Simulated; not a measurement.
# AlPt3: one candidate structure

Where does AlPt3 go from the start given, structure listed in a database for this formula (I4/mcm, No. 140)?

Program: an electronic-structure code. Level of theory: DFT PBE, scalar-relativistic, plane waves, PAW. These are calculated values, not measurements.

## (1) The starting structure

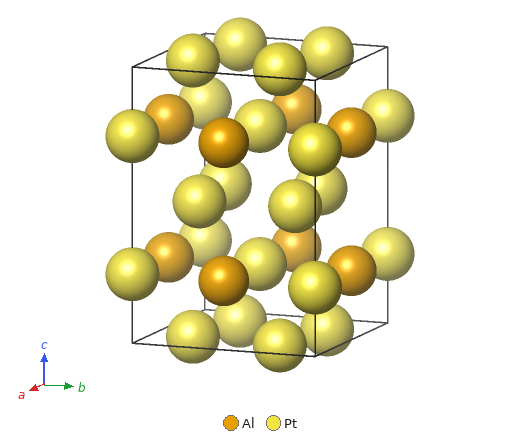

The starting structure, seen slightly off an axis (aluminium amber, platinum yellow). Atoms on the faces are drawn again on the opposite ones. The cell drawn here is the conventional one.

Coordinates:

```cif
data_structure
_symmetry_space_group_name_H-M 'I4/mcm'
_symmetry_Int_Tables_number 140
_cell_length_a 5.5288
_cell_length_b 5.5288
_cell_length_c 7.9064
_cell_angle_alpha 90.000
_cell_angle_beta 90.000
_cell_angle_gamma 90.000
_cell_volume 241.68
loop_
_atom_site_label
_atom_site_type_symbol
_atom_site_symmetry_multiplicity
_atom_site_Wyckoff_symbol
_atom_site_fract_x
_atom_site_fract_y
_atom_site_fract_z
_atom_site_occupancy
Al1 Al 4 b 0.00000 0.50000 0.25000 1
Pt1 Pt 4 a 0.50000 0.50000 0.25000 1
Pt2 Pt 8 h 0.72014 0.22014 0.00000 1
```

## (2) A first look at the start

File input.yaml:

```yaml
crystal:
  lattice:
    - [-2.764406, 2.764406, 3.953202]
    - [2.764406, -2.764406, 3.953202]
    - [2.764406, 2.764406, -3.953202]
  atoms:
    - { symbol: Al, position: [0.75, 0.25, 0.5] }
    - { symbol: Al, position: [0.25, 0.75, 0.5] }
    - { symbol: Pt, position: [0.75, 0.75, 0.0] }
    - { symbol: Pt, position: [0.25, 0.25, 0.0] }
    - { symbol: Pt, position: [0.220136, 0.720136, 0.940272] }
    - { symbol: Pt, position: [0.779864, 0.279864, 0.059728] }
    - { symbol: Pt, position: [0.720136, 0.779864, 0.5] }
    - { symbol: Pt, position: [0.279864, 0.220136, 0.5] }
basis:
  ecutwfc: 420
kpoints:
  mp_grid: { grid: [6, 6, 6] }
hamiltonian:
  xc: pbe
scf:
  occupations: { method: gaussian, width: 0.1 }
  lower_state_search: "off"
output:
  forces: true
  stress: true
  eigenvalues: true
```

On the command line:

```sh
> dft run input.yaml --threads 1 --pin off --max-ram 2560MiB --backend cpu --events-out ev --progress --plain --runs-dir out
```

Standard output (excerpt; [...] marks lines left out):

```text
[...]
SCF converged after 6 iterations
Free energy (F): -76218.625123 eV
[...]
E sigma→0 (E₀):  -76218.610524 eV
Entropy (-TS):   -0.029200 eV (-3.650 meV/atom)
Fermi energy:    19.462853 eV
[...]
--- Forces (eV/Å), atoms counted from 1 ---
  atom   1  Al    -0.00000000    -0.00000000     0.00000000
  atom   2  Al    -0.00000000     0.00000000     0.00000000
  atom   3  Pt    -0.00000000    -0.00000000     0.00000000
  atom   4  Pt     0.00000000     0.00000000     0.00000000
  atom   5  Pt    -0.06733021    -0.06733021     0.00000000
  atom   6  Pt     0.06733021     0.06733021     0.00000000
  atom   7  Pt     0.06733021    -0.06733021    -0.00000000
  atom   8  Pt    -0.06733021     0.06733021     0.00000000
[...]
--- Stress (GPa, compression-positive) ---
       -0.372815       0.000000      -0.000000
        0.000000      -0.372815      -0.000000
       -0.000000      -0.000000      -0.538060
  P = ⅓ Tr σ = -0.4279 GPa (-4.279 kbar)
--- Band table (eV; the first three rows and the last of 30) ---
[...]
```

It took 13 s on 1 thread of Arm Neoverse V2, shared host; peak memory 0.47 GiB.

From the probe: pressure -0.4 GPa, largest force 0.10 eV/Å, gap on this mesh none (metal). By this gap the next run takes a mesh of 10×10×10.

[end of part 1 of 3]
